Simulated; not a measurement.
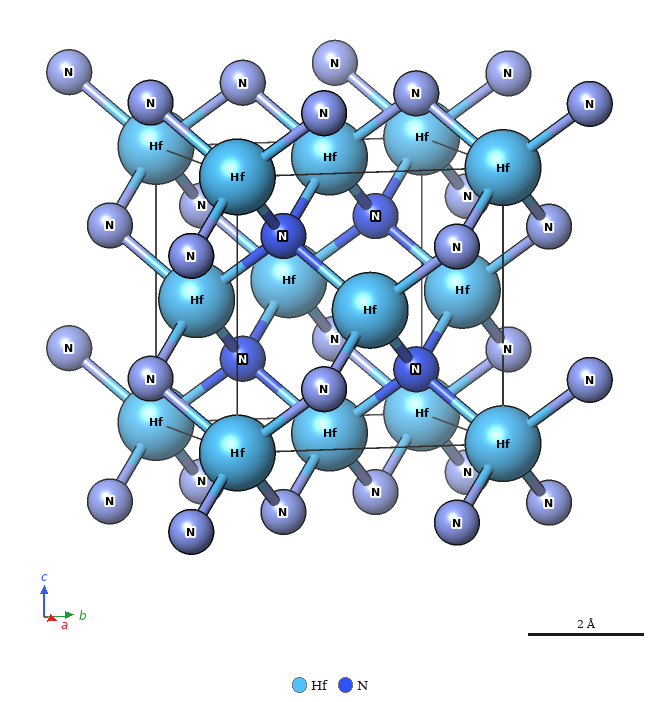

Figure 1. The structure as given in the input (ball-and-stick view of the cell 4 times as large as that of the calculation, set on its symmetry axes, seen slightly off an axis; neighbours outside the cell are drawn fainter). Near neighbours in the crystal (not all of them lie inside the picture): Hf has 4 N at 2.11 Å; N has 4 Hf at 2.11 Å.

## Run report: HfN, single-point calculation

The run: single-point calculation of HfN (F-43m, 2 atoms in the cell). Method and program: DFT PBEsol, scalar-relativistic, plane waves, PAW, no spin polarisation.

The structure derives from a Materials Project entry.

## What the program printed
```
Engine: dft, x86_64-unknown-linux-gnu
Pseudopotentials: kind: paw
Pseudopotential: Hf, paw, valence charge 26, recommended cutoff 420 eV (normal), Hf.paw
Pseudopotential: N, paw, valence charge 5, recommended cutoff 420 eV (normal), N.paw
Functional definition: PBEsol
  exchange = pbesol_x
  correlation = pbesol_c
Crystal: 2 atoms, lattice volume = 28.823 Å³
Basis set: ecut = 420 eV, 537 PW (Γ), exchange–correlation on 48×48×48 points (8 copies of the dense FFT grid, shifted against one another)
Bands: 20, of which v1, the nominal top of the filled ones, is band 16 counted from 1 (15 counted from 0)
Symmetry: 24 space group operations
Space group: F-43m (ITA 216), of the structure as read, at distance tolerance 3.1e-5 Å
k-points: 72 of 1728 (time reversal used)
Non-local potential: Hf, projectors of the file, l = 0: 3, l = 1: 2, l = 2: 2, l = 3: 3
Non-local potential: N, projectors of the file, l = 0: 2, l = 1: 2, l = 2: 1
PAW form: soft (Blöchl's): semilocal exchange-correlation on the pseudo side does not see the compensation charge
PAW frozen core: Hf, regenerated for the run's functional, and the local potential with it (the file was generated under x = pbe(κ = 0.804, μ = 0.2195149727645171), c = pbe(β = 0.06672455060314922))
PAW frozen core: N, regenerated for the run's functional, and the local potential with it (the file was generated under x = pbe(κ = 0.804, μ = 0.2195149727645171), c = pbe(β = 0.06672455060314922))
PAW one-centre angular grid: Hf, 590 points (default); XC on 64 Gauss nodes
PAW one-centre angular grid: N, 110 points (default); XC on 64 Gauss nodes
Initial density: superposition of atomic densities (neutral atoms: chi_scale 0, normalization atom), corrected by the library's trained network
Initial wavefunctions: pseudopotential atomic-orbital guess
Functional: x = pbesol(κ = 0.804, μ = 0.12345679012345678), c = pbesol(β = 0.046)
SCF iter   1: F=—  HF=-15979.589712 eV  |F-HF|=—  |Δ(HF+E_count)|=         —  Δρ=1.63e-2  dr2=8.18e-2  ethr=1.77e-3  ⟨swp⟩=4.3  Hψ=5619  notcnv=0
preconditioner: auto → Kerker (q_TF=auto, 2.762 Å⁻¹)  [metal: Δε(μ)=0.064 eV  Ē_g=18.371 eV  σ=0.150 eV  W_gap=0.23  n_scr=14 (ndim 8)  ℏωp=37.2 eV  f_vac=0.003  D(μ)=0.98/eV (n_scr^D=8)]
SCF iter   2: F=—  HF=-15979.570785 eV  |F-HF|=—  |Δ(HF+E_count)|=   1.89e-2  Δρ=3.22e-3  dr2=3.00e-3  ethr=2.64e-4  ⟨swp⟩=1.5  Hψ=2085  notcnv=0  defer=7
SCF iter   3: F=—  HF=-15979.570607 eV  |F-HF|=—  |Δ(HF+E_count)|=   1.78e-4  Δρ=1.49e-3  dr2=4.60e-4  ethr=9.68e-6  ⟨swp⟩=2.5  Hψ=2215  notcnv=0  defer=7
SCF iter   4: F=—  HF=-15979.570693 eV  |F-HF|=—  |Δ(HF+E_count)|=   8.58e-5  Δρ=6.98e-4  dr2=1.39e-4  ethr=1.48e-6  ⟨swp⟩=2.0  Hψ=2399  notcnv=0  defer=7
SCF iter   5: F=—  HF=-15979.570655 eV  |F-HF|=—  |Δ(HF+E_count)|=   3.73e-5  Δρ=2.56e-4  dr2=2.23e-5  ethr=4.47e-7  ⟨swp⟩=2.0  Hψ=2122  notcnv=0  defer=7
SCF iter   6: F=—  HF=-15979.570660 eV  |F-HF|=—  |Δ(HF+E_count)|=   4.90e-6  Δρ=8.09e-5  dr2=2.03e-6  ethr=7.19e-8  ⟨swp⟩=2.2  Hψ=1920  notcnv=0  defer=7
SCF iter   7: F=—  HF=-15979.570660 eV  |F-HF|=—  |Δ(HF+E_count)|=   1.51e-7  Δρ=2.30e-5  dr2=1.14e-7  ethr=6.55e-9  ⟨swp⟩=2.0  Hψ=2229  notcnv=0  defer=7
SCF iter   8: F=-15979.570660 eV  HF=-15979.570660 eV  |F-HF|=4.38e-9  |Δ(HF+E_count)|=   1.12e-7  Δρ=4.51e-6  dr2=6.40e-9  ethr=3.23e-10  ⟨swp⟩=9.9  Hψ=9606  notcnv=0
SCF 1 converged in 8 iterations: F = -15979.570660 eV  dr2 = 6.40e-9
  greatest PAW one-centre occupation: 0.998 electrons in one spin orbital (limit 2), on the Hf atom at site 0 (counted from 0), in its partial waves of l = 3
SCF converged after 8 iterations
Free energy (F): -15979.570660 eV
Harris-Foulkes:  -15979.570660 eV  (|F-HF|=4.38e-9)
Internal energy: -15979.559614 eV  (E = F + TS)
E sigma→0 (E₀):  -15979.565137 eV
Entropy (-TS):   -0.011046 eV (-5.523 meV/atom)
Fermi energy:    18.205446 eV
--- Per-component energies (eV) ---
  E_band       = 18.031424
  E_kinetic    = 554.710719
  E_local      = -5584.187102  (includes V_loc(G=0)·N_el)
  E_nonlocal   = -1191.937604
  E_hartree    = 2591.074248
  E_xc         = -357.466175
  E_vxc        = -342.339979  (∫ρ·V_xc dr)
  E_paw        = -6930.163014  (= ΣΔE_a)
  E_vpaw       = 1399.639608  (= ΣTr[D̂ρ^β])
  E_aug_tail   = 0.000091  (compensation charges beyond the density's cutoff)
  E_ewald      = -5062.869968
  E_core_change = 1.279190  (= ΣΔE_core)
  E_smearing   = -0.011046  (= −TS)
  E_closure    = 0.000000  (closes the sum)
  Σ components = -15979.570660   (vs F -15979.570660, Δ=0.00e0)
--- Forces (eV/Å), atoms counted from 1 ---
  atom   1  Hf    -0.00000000     0.00000000    -0.00000000
  atom   2  N      0.00000000    -0.00000000     0.00000000
  max |Σ_I F_I| component: 1.11e-16 eV/Å
--- Stress (GPa, compression-positive) ---
        0.121031      -0.000000      -0.000000
       -0.000000       0.121031       0.000000
       -0.000000       0.000000       0.121031
  P = ⅓ Tr σ = 0.1210 GPa (1.210 kbar)
--- Band table (eV; the first three rows and the last of 72) ---
  k-point 0: bands = ["-44.1955", "-12.7770", "-12.7770", "-12.7770", "1.8277", "5.8576", "5.8576", "5.8576", "5.9343", "5.9343", "5.9343", "6.0072", "12.6236", "12.6236", "12.6236", "17.5847", "20.4437", "20.4437", "24.9484", "24.9484"]
  k-point 1: bands = ["-44.1939", "-12.8145", "-12.7817", "-12.7817", "1.9149", "5.8581", "5.8595", "5.8595", "5.9311", "5.9311", "5.9344", "6.0110", "12.4662", "12.6776", "12.6776", "17.9628", "20.3208", "20.3208", "24.7535", "25.1273"]
  k-point 2: bands = ["-44.1895", "-12.9152", "-12.7947", "-12.7947", "2.1480", "5.8598", "5.8643", "5.8643", "5.9231", "5.9231", "5.9346", "6.0191", "12.1746", "12.8177", "12.8177", "18.8552", "20.1016", "20.1016", "24.3266", "25.4148"]
  k-point 71: bands = ["-44.1635", "-13.2015", "-13.0596", "-12.9594", "3.4311", "5.8601", "5.8810", "5.8972", "5.8983", "5.8997", "5.9141", "5.9856", "12.4171", "13.0495", "14.6097", "16.8694", "19.5916", "21.8765", "23.3947", "24.9651"]
```

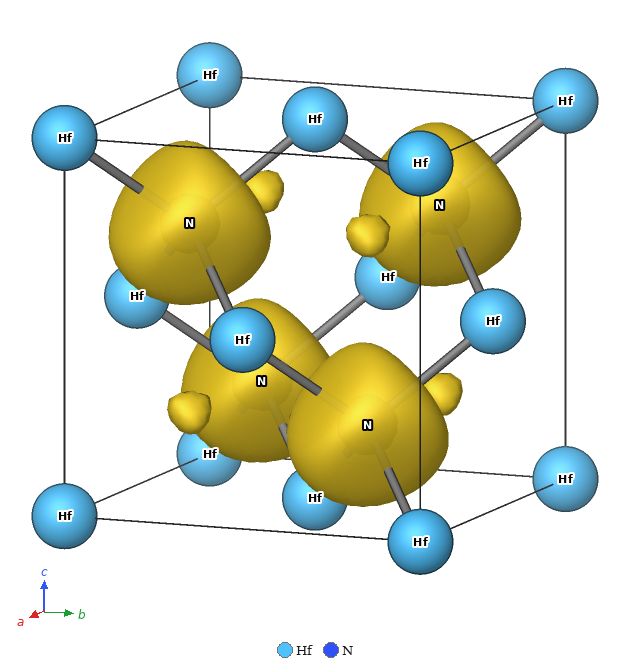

Figure 2. Isosurface of the ELF at 0.6 (yellow), seen slightly off an axis. Core shells and regions of very low density are left out. Sticks mark near contacts. The outline is the cell set on symmetry axes. Profiles from the grid: Hf–N (2.11 Å): the ELF peaks at about 0.80 in the valence shell of N, 0.6 Å from its nucleus, and drops to about 0.25 between the two atoms; no shared pair; the contact is polar. In a PAW calculation such maps are meaningful between the atoms, not at the nuclei.

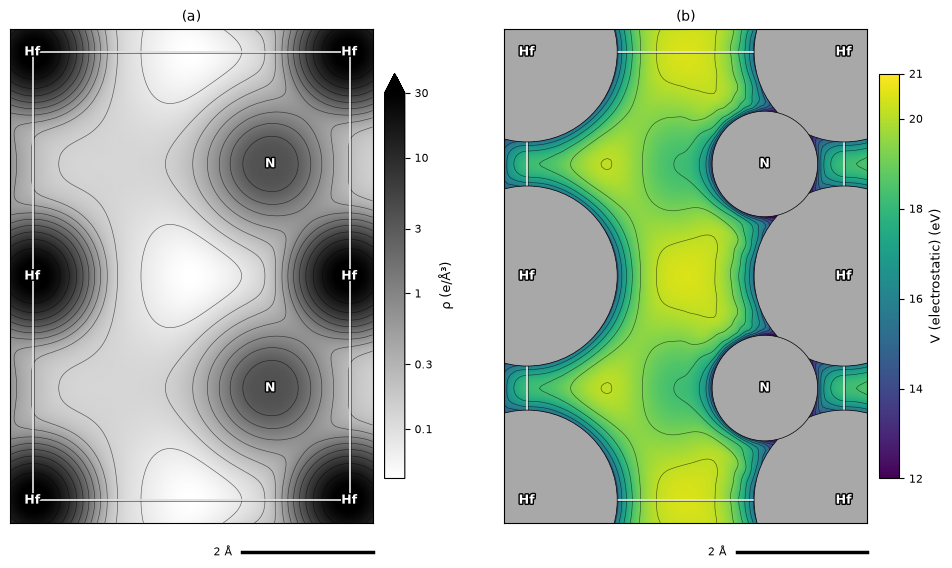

Figure 3. (a) valence charge density (pseudo); (b) electrostatic potential energy of an electron on the (011) plane of the conventional cell. Grey discs, where drawn, cover atomic cores. The section cuts through Hf and N sites. Hf–N (2.11 Å): ρ is about 0.78 e/Å³ halfway. Away from the nuclei the density in this plane falls to 0.04 e/Å³ at its lowest. Outside the cores the potential energy rises away from the atoms and is highest about 2.1 Å from the nearest atoms; outside the discs it spans about 8 eV, and its zero is arbitrary.

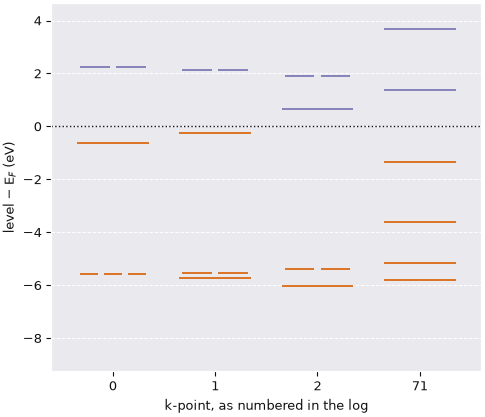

Figure 4. Kohn–Sham levels near the Fermi level (dotted) at the few k-points that the log prints; levels within 0.02 eV of each other stand side by side. The system is metallic on the full mesh.

The run was set up as follows.

## Input
```yaml
crystal:
  lattice:
    - [0.0, 2.43353409, 2.43353409]
    - [2.43353409, 0.0, 2.43353409]
    - [2.43353409, 2.43353409, 0.0]
  atoms:
    - { symbol: Hf, position: [0.0, 0.0, 0.0] }
    - { symbol: "N", position: [0.75, 0.75, 0.75] }
basis:
  ecutwfc: 420
kpoints:
  mp_grid: { grid: [12, 12, 12] }
hamiltonian:
  xc: pbesol
scf:
  occupations: { method: gaussian, width: 0.15 }
output:
  forces: true
  stress: true
  eigenvalues: true
  write_density: true
  write_potential: true
  elf: true
  volumetric_format: npy
```

Run as:
```bash
dft run input.yaml --threads 1 --pin off --max-ram 2560MiB --backend cpu --events-out ev --progress --plain --runs-dir out
```

## Summary

| quantity | value |
| --- | --- |
| outcome | converged |
| space group (tolerance 0.01 Å) | F-43m (216) |
| electrons treated | 31 |
| free energy | −15979.5707 eV |
| Fermi energy | 18.205 eV |
| gap on the k-point mesh | none (metallic) |
| pressure | 0.12 GPa |
| largest force (length of the vector) | under 0.001 eV/Å |
| hardware | 1 thread of Oxide Virtual Turin-like (Zen 5), 32 GiB of memory available, shared host |
| wall time | 3.7 s |
| peak memory | 0.39 GiB |

## Notes

Spin–orbit coupling is left out, which matters for Hf. The cell holds an odd number of electrons but the run has no spin polarisation.
